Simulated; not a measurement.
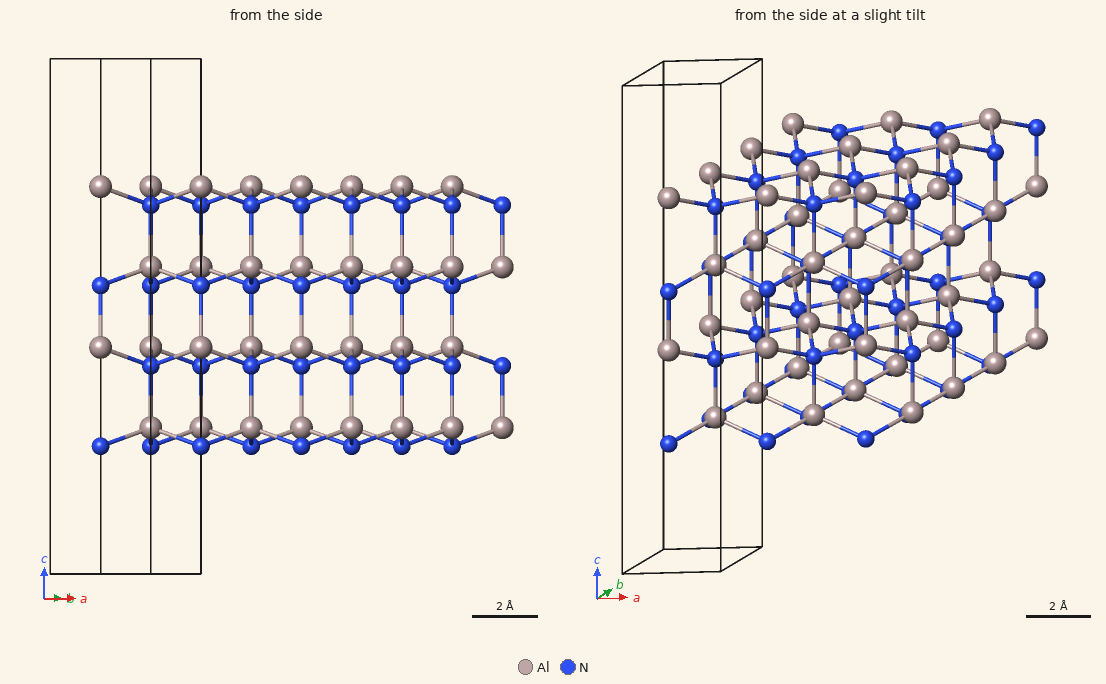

A ball-and-stick picture of a periodic slab, seen from the side and from the side at a slight tilt. The surface normal points up in side views; the box is the simulation cell. 3×4 cells are drawn in the plane, with atoms at the edges repeated.

The cell holds 4 Al, 4 N.

With which atoms do the two faces end?

Answer. The top face ends in Al, the bottom face in N. The faces differ, so the slab can carry a dipole.

What is its extent along the surface normal?

Answer. About 8 Å from the lowest to the highest atom, with about 8 Å of vacuum to the next image.

The model was built from a structure as deposited in the Crystallography Open Database. The crystal was then opened or pressed together across a cut. It was run through an electronic-structure code as a DFT input.

At this level of theory the run's own cell isn't at rest (forces up to 2.1 eV/Å), so its distances can differ from those at equilibrium, the more so the softer the solid.

Run time: the PBE single point behind this (8 atoms in its input) took 7.3 s (wall time) on 2 threads of Intel Xeon Platinum 8259CL (Skylake/Cascade Lake), with a peak memory of 0.43 GiB. The host was shared with other jobs. The program was a development build.
